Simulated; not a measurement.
# Run report: Si$_{12}$C$_{13}$O, single-point calculation (part 1 of 2)

The run: single-point calculation of Si$_{12}$C$_{13}$O (slab, 26 atoms in the cell). Method and program: DFT PBE, scalar-relativistic, plane waves, PAW, PAW set soft_1, no spin polarisation.

The structure derives from an entry of the Crystallography Open Database. Figures and captions count atoms from 1; the log counts them from 0 in places.

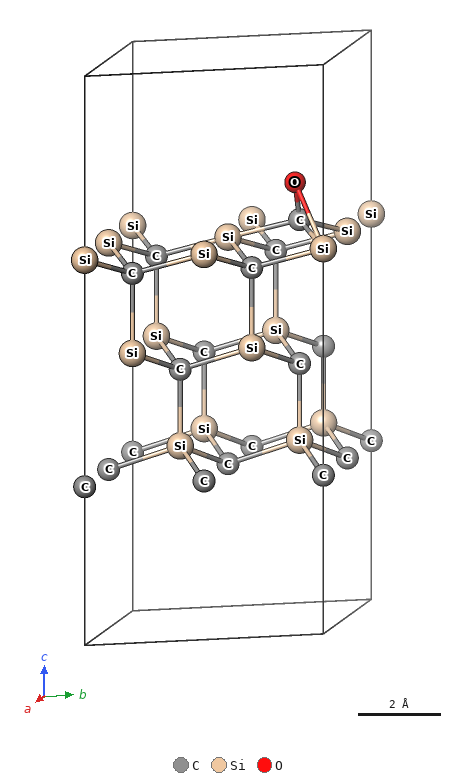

*The structure (ball-and-stick view of the cell of the calculation, with the vacuum cut short, seen slightly off an axis). An atom can appear more than once, as a periodic image.*

Key numbers:

| quantity | value |
| --- | --- |
| outcome | converged |
| electrons treated | 106 |
| free energy | −11440.4978 eV |
| work function, top face | 4.18 eV |
| work function, bottom face | 6.58 eV |
| Fermi energy | −0.033 eV |
| gap on the k-point mesh | none (metallic) |
| work function (upper face) | 4.18 eV |
| largest force (length of the vector) | 12.169 eV/Å |
| hardware | 2 threads of Arm Neoverse V2, 24 GiB of memory available, shared host |
| wall time | 3.6 min (CPU time 7.1 min) |
| peak memory | 1.7 GiB |

Remarks:

Notes on the run: the exchange-correlation potential is rough where the density is thin.

Input:
```yaml
crystal:
  lattice:
    - [6.1934779796, 0.0, 0.0]
    - [-3.0967389898, 5.3637092681, 0.0]
    - [0.0, 0.0, 23.6133596715]
  atoms:
    - { symbol: C, position: [0.0, 0.0, 0.1693956326] }
    - { symbol: C, position: [0.0, 0.5, 0.1693956326] }
    - { symbol: C, position: [0.5, 0.0, 0.1693956326] }
    - { symbol: C, position: [0.5, 0.5, 0.1693956326] }
    - { symbol: Si, position: [0.1666666667, 0.3333333333, 0.1961651906] }
    - { symbol: Si, position: [0.1666666667, 0.8333333333, 0.1961651906] }
    - { symbol: Si, position: [0.6666666667, 0.3333333333, 0.1961651906] }
    - { symbol: Si, position: [0.6666666667, 0.8333333333, 0.1961651906] }
    - { symbol: C, position: [0.1666666667, 0.3333333333, 0.2764738643] }
    - { symbol: C, position: [0.1666666667, 0.8333333333, 0.2764738643] }
    - { symbol: C, position: [0.6666666667, 0.3333333333, 0.2764738643] }
    - { symbol: C, position: [0.6666666667, 0.8333333333, 0.2764738643] }
    - { symbol: Si, position: [0.3333333333, 0.1666666667, 0.3012081896] }
    - { symbol: Si, position: [0.3333333333, 0.6666666667, 0.3012081896] }
    - { symbol: Si, position: [0.8333333333, 0.1666666667, 0.3012081896] }
    - { symbol: Si, position: [0.8333333333, 0.6666666667, 0.3012081896] }
    - { symbol: C, position: [0.3333333333, 0.1666666667, 0.3851557565] }
    - { symbol: C, position: [0.3333333333, 0.6666666667, 0.3851557565] }
    - { symbol: C, position: [0.8333333333, 0.1666666667, 0.3851557565] }
    - { symbol: C, position: [0.8333333333, 0.6666666667, 0.3851557565] }
    - { symbol: Si, position: [0.0, 0.0, 0.4071152858] }
    - { symbol: Si, position: [0.0, 0.5, 0.4071152858] }
    - { symbol: Si, position: [0.5, 0.0, 0.4071152858] }
    - { symbol: Si, position: [0.5, 0.5, 0.4071152858] }
    - { symbol: C, position: [0.6666666667, 0.8333333333, 0.4274427617] }
    - { symbol: O, position: [0.7603135646, 0.8333333333, 0.4699860289] }
basis:
  ecutwfc: 420
kpoints:
  mp_grid: { grid: [6, 6, 1] }
hamiltonian:
  xc: pbe
  pseudopotentials: { kind: paw, paw: { folder: soft_1 } }
scf:
  occupations: { method: gaussian, width: 0.05 }
output:
  forces: true
  eigenvalues: true
  write_density: true
  write_potential: true
  elf: true
  volumetric_format: npy
efield:
  axis: 3
  dipole_correction: true
  ramp_width: 0.04
```

Command:
```bash
dft run input.yaml --threads 2 --pin off --max-ram 6144MiB --backend cpu --events-out ev --progress --plain --runs-dir out
```

Log:
```
Engine: dft, aarch64-unknown-linux-gnu
Pseudopotentials: kind: paw
Pseudopotential: C, paw, valence charge 4, recommended cutoff 420 eV (normal), [file]
Pseudopotential: Si, paw, valence charge 4, recommended cutoff 420 eV (normal), [file]
Pseudopotential: O, paw, valence charge 6, recommended cutoff 420 eV (normal), [file]
Functional definition: PBE
  parameter kappa = 0.804
  parameter beta = 0.06672455060314922
  exchange = pbe_x(kappa = kappa, mu = beta*pi^2/3)
  correlation = pbe_c(beta = beta)
Crystal: 26 atoms, lattice volume = 784.436 Å³
Basis set: ecut = 420 eV, 15373 PW (Γ), exchange–correlation on 90×90×320 points (8 copies of the dense FFT grid, shifted against one another)
Bands: 79, of which v1, the nominal top of the filled ones, is band 53 counted from 1 (52 counted from 0)
Symmetry: 1 space group operations
Space group: P1 (ITA 1), of the structure as read, at distance tolerance 9.2e-5 Å
k-points: 20 of 36 (time reversal used)
Non-local potential: C, projectors of the file, l = 0: 2, l = 1: 2, l = 2: 1
Non-local potential: Si, projectors of the file, l = 0: 2, l = 1: 2, l = 2: 1
Non-local potential: O, projectors of the file, l = 0: 2, l = 1: 2, l = 2: 1
PAW form: soft (Blöchl's): semilocal exchange-correlation on the pseudo side does not see the compensation charge
PAW one-centre angular grid: C, 110 points (default); XC on 64 Gauss nodes
PAW one-centre angular grid: Si, 110 points (default); XC on 64 Gauss nodes
PAW one-centre angular grid: O, 110 points (default); XC on 64 Gauss nodes
Initial density: superposition of atomic densities (neutral atoms: chi_scale 0, normalization atom)
Initial wavefunctions: pseudopotential atomic-orbital guess
Functional: x = pbe(κ = 0.804, μ = 0.2195149727645171), c = pbe(β = 0.06672455060314922)
SCF iter   1: F=—  HF=-11467.725672 eV  |F-HF|=—  |Δ(HF+E_count)|=         —  Δρ=8.96e-2  dr2=2.04e2  ethr=3.10e-3  p=-0.000 e·Å  D=-4.65e-8 V/Å  ΔV_dip=0.00 eV  dr2_dipole=5.79e1  V_vac-E_F(+/−)=8.79/8.79 eV  ⟨swp⟩=8.7  Hψ=9397  notcnv=0  defer=274
efield: sawtooth ramp at fractional position 0.7997 (placed from the atoms, in the widest stretch of the axis that holds none; the zero of the levels goes with the place), width 0.0400; the density the first Hamiltonian is built on has a dipole p = -0.000 e·Å; the dipole correction subtracts the counter field D = -4.65e-8 V/Å, which shifts the + side's vacuum level by +0.00 eV against the − side's; the planar-averaged density in the ramp window peaks in size at 7.3e-8 e/Å³
preconditioner: auto → Resta (q_TF=auto, 1.954 Å⁻¹)  ε∞=2.3  [insulator: Δε(μ)=0.696 eV  Ē_g=11.926 eV  σ=0.050 eV  W_gap=1.00  n_scr=80 (ndim 8)  ℏωp=13.5 eV  f_vac=0.577  D(μ)=0.00/eV (n_scr^D=0)  ε∞_Penn≈2.3  vacuum switching on, ρ_ref=1.0e-2 e/Å³]
SCF iter   2: F=—  HF=-11832.695282 eV  |F-HF|=—  |Δ(HF+E_count)|=    3.65e2  Δρ=1.99e-1  dr2=1.16e4  ethr=3.10e-3  p=5.059 e·Å  D=1.17e0 V/Å  ΔV_dip=-27.56 eV  dr2_dipole=8.69e3  V_vac-E_F(+/−)=-5.11/22.45 eV  ⟨swp⟩=28.8  Hψ=26860  notcnv=0  defer=430  recentre
preconditioner: auto → LDOS  [metal: Δε(μ)=0.013 eV  Ē_g=14.435 eV  σ=0.050 eV  W_gap=0.15  n_scr=80 (ndim 8)  ℏωp=13.1 eV  f_vac=0.587  D(μ)=14.68/eV (n_scr^D=78)  β→1.0]
SCF iter   3: F=—  HF=-11458.909011 eV  |F-HF|=—  |Δ(HF+E_count)|=    3.74e2  Δρ=7.42e-2  dr2=1.49e2  ethr=3.10e-3  p=0.101 e·Å  D=2.33e-2 V/Å  ΔV_dip=-0.55 eV  dr2_dipole=4.30e1  V_vac-E_F(+/−)=8.20/8.75 eV  ⟨swp⟩=12.2  Hψ=12553  notcnv=0  defer=385
SCF iter   4: F=—  HF=-11448.802539 eV  |F-HF|=—  |Δ(HF+E_count)|=    1.01e1  Δρ=5.60e-2  dr2=1.01e2  ethr=3.10e-3  p=0.369 e·Å  D=8.51e-2 V/Å  ΔV_dip=-2.01 eV  dr2_dipole=2.95e1  V_vac-E_F(+/−)=6.83/8.85 eV  ⟨swp⟩=6.7  Hψ=3588  notcnv=0  defer=389
SCF iter   5: F=—  HF=-11444.112259 eV  |F-HF|=—  |Δ(HF+E_count)|=    4.69e0  Δρ=3.50e-2  dr2=2.03e1  ethr=3.10e-3  p=1.594 e·Å  D=3.68e-1 V/Å  ΔV_dip=-8.68 eV  dr2_dipole=6.07e0  V_vac-E_F(+/−)=-0.57/8.07 eV  ⟨swp⟩=4.8  Hψ=3212  notcnv=0  defer=363
SCF iter   6: F=—  HF=-11469.059335 eV  |F-HF|=—  |Δ(HF+E_count)|=    2.49e1  Δρ=4.79e-2  dr2=9.68e2  ethr=3.10e-3  p=2.696 e·Å  D=6.22e-1 V/Å  ΔV_dip=-14.69 eV  dr2_dipole=1.19e3  V_vac-E_F(+/−)=-6.90/7.70 eV  ⟨swp⟩=16.4  Hψ=11356  notcnv=0  defer=337  recentre
SCF iter   7: F=—  HF=-11449.792656 eV  |F-HF|=—  |Δ(HF+E_count)|=    1.93e1  Δρ=2.72e-2  dr2=2.11e2  ethr=3.10e-3  p=2.201 e·Å  D=5.08e-1 V/Å  ΔV_dip=-11.99 eV  dr2_dipole=2.18e2  V_vac-E_F(+/−)=-4.55/7.35 eV  ⟨swp⟩=4.8  Hψ=2354  notcnv=0  defer=357
SCF iter   8: F=—  HF=-11447.995782 eV  |F-HF|=—  |Δ(HF+E_count)|=    1.80e0  Δρ=3.02e-2  dr2=2.34e2  ethr=3.10e-3  p=1.863 e·Å  D=4.30e-1 V/Å  ΔV_dip=-10.15 eV  dr2_dipole=3.13e2  V_vac-E_F(+/−)=-2.66/7.24 eV  ⟨swp⟩=8.1  Hψ=4680  notcnv=0  defer=343
SCF iter   9: F=—  HF=-11444.468727 eV  |F-HF|=—  |Δ(HF+E_count)|=    3.53e0  Δρ=3.19e-2  dr2=1.04e2  ethr=3.10e-3  p=0.517 e·Å  D=1.19e-1 V/Å  ΔV_dip=-2.82 eV  dr2_dipole=4.03e1  V_vac-E_F(+/−)=2.69/4.62 eV  ⟨swp⟩=7.3  Hψ=4239  notcnv=0  defer=387
SCF iter  10: F=—  HF=-11440.981978 eV  |F-HF|=—  |Δ(HF+E_count)|=    3.49e0  Δρ=1.66e-2  dr2=2.41e1  ethr=3.10e-3  p=0.696 e·Å  D=1.60e-1 V/Å  ΔV_dip=-3.79 eV  dr2_dipole=8.60e0  V_vac-E_F(+/−)=2.63/5.90 eV  ⟨swp⟩=4.7  Hψ=2278  notcnv=0  defer=376
SCF iter  11: F=—  HF=-11440.785741 eV  |F-HF|=—  |Δ(HF+E_count)|=   1.96e-1  Δρ=1.31e-2  dr2=2.24e1  ethr=3.10e-3  p=0.504 e·Å  D=1.16e-1 V/Å  ΔV_dip=-2.75 eV  dr2_dipole=9.24e0  V_vac-E_F(+/−)=4.01/6.57 eV  ⟨swp⟩=5.0  Hψ=2641  notcnv=0  defer=389
SCF iter  12: F=—  HF=-11440.666217 eV  |F-HF|=—  |Δ(HF+E_count)|=   1.20e-1  Δρ=8.24e-3  dr2=9.72e0  ethr=3.10e-3  p=0.615 e·Å  D=1.42e-1 V/Å  ΔV_dip=-3.35 eV  dr2_dipole=4.30e0  V_vac-E_F(+/−)=3.51/7.02 eV  ⟨swp⟩=3.6  Hψ=1733  notcnv=0  defer=371
SCF iter  13: F=—  HF=-11440.526887 eV  |F-HF|=—  |Δ(HF+E_count)|=   1.39e-1  Δρ=3.79e-3  dr2=2.24e0  ethr=3.10e-3  p=0.544 e·Å  D=1.26e-1 V/Å  ΔV_dip=-2.96 eV  dr2_dipole=9.98e-1  V_vac-E_F(+/−)=3.85/7.04 eV  ⟨swp⟩=3.1  Hψ=1638  notcnv=0  defer=363
SCF iter  14: F=—  HF=-11440.521064 eV  |F-HF|=—  |Δ(HF+E_count)|=   5.82e-3  Δρ=2.82e-3  dr2=5.05e-1  ethr=2.12e-3  p=0.578 e·Å  D=1.33e-1 V/Å  ΔV_dip=-3.15 eV  dr2_dipole=1.29e-1  V_vac-E_F(+/−)=3.43/6.56 eV  ⟨swp⟩=5.0  Hψ=2266  notcnv=0  defer=353
SCF iter  15: F=—  HF=-11440.506111 eV  |F-HF|=—  |Δ(HF+E_count)|=   1.50e-2  Δρ=1.76e-3  dr2=1.95e-1  ethr=4.76e-4  p=0.534 e·Å  D=1.23e-1 V/Å  ΔV_dip=-2.91 eV  dr2_dipole=4.71e-2  V_vac-E_F(+/−)=3.66/6.55 eV  ⟨swp⟩=3.5  Hψ=2146  notcnv=0  defer=361
SCF iter  16: F=—  HF=-11440.501008 eV  |F-HF|=—  |Δ(HF+E_count)|=   5.10e-3  Δρ=5.87e-4  dr2=9.23e-3  ethr=1.84e-4  p=0.508 e·Å  D=1.17e-1 V/Å  ΔV_dip=-2.77 eV  dr2_dipole=1.22e-3  V_vac-E_F(+/−)=3.80/6.57 eV  ⟨swp⟩=2.5  Hψ=1652  notcnv=0  defer=358
SCF iter  17: F=—  HF=-11440.498350 eV  |F-HF|=—  |Δ(HF+E_count)|=   2.66e-3  Δρ=3.76e-4  dr2=3.36e-3  ethr=8.70e-6  p=0.446 e·Å  D=1.03e-1 V/Å  ΔV_dip=-2.43 eV  dr2_dipole=8.18e-4  V_vac-E_F(+/−)=4.13/6.56 eV  ⟨swp⟩=2.8  Hψ=2246  notcnv=0  defer=358
SCF iter  18: F=—  HF=-11440.498190 eV  |F-HF|=—  |Δ(HF+E_count)|=   1.60e-4  Δρ=1.45e-4  dr2=6.15e-4  ethr=3.17e-6  p=0.438 e·Å  D=1.01e-1 V/Å  ΔV_dip=-2.39 eV  dr2_dipole=1.54e-4  V_vac-E_F(+/−)=4.18/6.57 eV  ⟨swp⟩=1.6  Hψ=1358  notcnv=0  defer=356
SCF iter  19: F=—  HF=-11440.498184 eV  |F-HF|=—  |Δ(HF+E_count)|=   5.91e-6  Δρ=6.67e-5  dr2=9.59e-5  ethr=5.80e-7  p=0.438 e·Å  D=1.01e-1 V/Å  ΔV_dip=-2.39 eV  dr2_dipole=2.02e-5  V_vac-E_F(+/−)=4.19/6.57 eV  ⟨swp⟩=2.1  Hψ=1594  notcnv=0  defer=355
SCF iter  20: F=—  HF=-11440.497775 eV  |F-HF|=—  |Δ(HF+E_count)|=   4.09e-4  Δρ=2.39e-5  dr2=9.02e-6  ethr=9.05e-8  p=0.439 e·Å  D=1.01e-1 V/Å  ΔV_dip=-2.39 eV  dr2_dipole=7.70e-8  V_vac-E_F(+/−)=4.18/6.57 eV  ⟨swp⟩=2.6  Hψ=2421  notcnv=0  defer=355
SCF iter  21: F=—  HF=-11440.497780 eV  |F-HF|=—  |Δ(HF+E_count)|=   4.45e-6  Δρ=1.17e-5  dr2=1.96e-6  ethr=8.51e-9  p=0.439 e·Å  D=1.01e-1 V/Å  ΔV_dip=-2.39 eV  dr2_dipole=2.39e-10  V_vac-E_F(+/−)=4.18/6.57 eV  ⟨swp⟩=2.4  Hψ=2236  notcnv=0  defer=354
SCF iter  22: F=—  HF=-11440.497783 eV  |F-HF|=—  |Δ(HF+E_count)|=   2.63e-6  Δρ=5.72e-6  dr2=4.12e-7  ethr=1.85e-9  p=0.439 e·Å  D=1.01e-1 V/Å  ΔV_dip=-2.39 eV  dr2_dipole=6.79e-9  V_vac-E_F(+/−)=4.18/6.57 eV  ⟨swp⟩=2.5  Hψ=2224  notcnv=0  defer=354
iter 23 met the thresholds in force, and the SCF goes on: an eigenvalue changes by 15.42 meV, over its tolerance of 10.00 meV (output.eigenvalues, Limitations)
SCF iter  23: F=-11440.497783 eV  HF=-11440.497783 eV  |F-HF|=9.44e-8  |Δ(HF+E_count)|=   2.68e-7  Δρ=2.57e-6  dr2=8.52e-8  ethr=9.43e-11  p=0.439 e·Å  D=1.01e-1 V/Å  ΔV_dip=-2.39 eV  dr2_dipole=5.51e-15  V_vac-E_F(+/−)=4.18/6.58 eV  ⟨swp⟩=38.6  Hψ=25034  notcnv=0
iter 24 met the thresholds in force, and the SCF goes on: an eigenvalue changes by 14.39 meV, over its tolerance of 10.00 meV (output.eigenvalues, Limitations)
SCF iter  24: F=-11440.497783 eV  HF=-11440.497783 eV  |F-HF|=7.03e-8  |Δ(HF+E_count)|=   6.40e-8  Δρ=1.31e-6  dr2=2.38e-8  ethr=8.04e-11  p=0.439 e·Å  D=1.01e-1 V/Å  ΔV_dip=-2.39 eV  dr2_dipole=5.15e-11  V_vac-E_F(+/−)=4.18/6.58 eV  ⟨swp⟩=13.8  Hψ=12796  notcnv=0
Mixer restart at iter 24: flushing history
SCF iter  25: F=-11440.497772 eV  HF=-11440.497783 eV  |F-HF|=1.09e-5  |Δ(HF+E_count)|=   3.64e-7  Δρ=1.76e-5  dr2=9.59e-6  ethr=2.24e-11  p=0.439 e·Å  D=1.01e-1 V/Å  ΔV_dip=-2.39 eV  dr2_dipole=2.07e-6  V_vac-E_F(+/−)=4.18/6.58 eV  ⟨swp⟩=3.0  Hψ=2901  notcnv=0  κ⁻¹=1.0e0(r=1)
SCF iter  26: F=-11440.497751 eV  HF=-11440.497783 eV  |F-HF|=3.27e-5  |Δ(HF+E_count)|=   6.23e-8  Δρ=1.52e-5  dr2=2.37e-5  ethr=2.24e-11  p=0.439 e·Å  D=1.01e-1 V/Å  ΔV_dip=-2.39 eV  dr2_dipole=9.61e-6  V_vac-E_F(+/−)=4.18/6.57 eV  ⟨swp⟩=3.3  Hψ=2751  notcnv=0  κ⁻¹=3.9e-2(r=2)
SCF iter  27: F=-11440.497783 eV  HF=-11440.497783 eV  |F-HF|=1.39e-7  |Δ(HF+E_count)|=   3.28e-7  Δρ=2.45e-6  dr2=1.47e-7  ethr=2.24e-11  p=0.439 e·Å  D=1.01e-1 V/Å  ΔV_dip=-2.39 eV  dr2_dipole=8.15e-9  V_vac-E_F(+/−)=4.18/6.58 eV  ⟨swp⟩=3.0  Hψ=2252  notcnv=0  κ⁻¹=3.2e-4(r=3)
SCF iter  28: F=-11440.497783 eV  HF=-11440.497783 eV  |F-HF|=8.53e-8  |Δ(HF+E_count)|=   6.04e-9  Δρ=2.30e-6  dr2=9.75e-8  ethr=2.24e-11  p=0.439 e·Å  D=1.01e-1 V/Å  ΔV_dip=-2.39 eV  dr2_dipole=5.13e-10  V_vac-E_F(+/−)=4.18/6.58 eV  ⟨swp⟩=18.2  Hψ=12832  notcnv=0
SCF 1 converged in 28 iterations: F = -11440.497783 eV  dr2 = 9.75e-8
  greatest PAW one-centre occupation: 0.888 electrons in one spin orbital (limit 2), on the O atom at site 25 (counted from 0), in its partial waves of l = 0
```

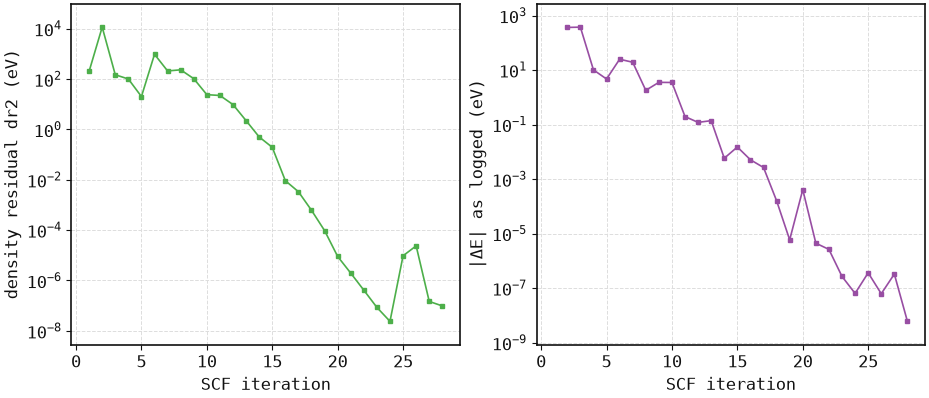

*Convergence of the self-consistent field: density residual dr2 and size of the energy change against the SCF iteration.*

The residual falls unevenly and jumps up by a factor of two or more 4 times on the way down.
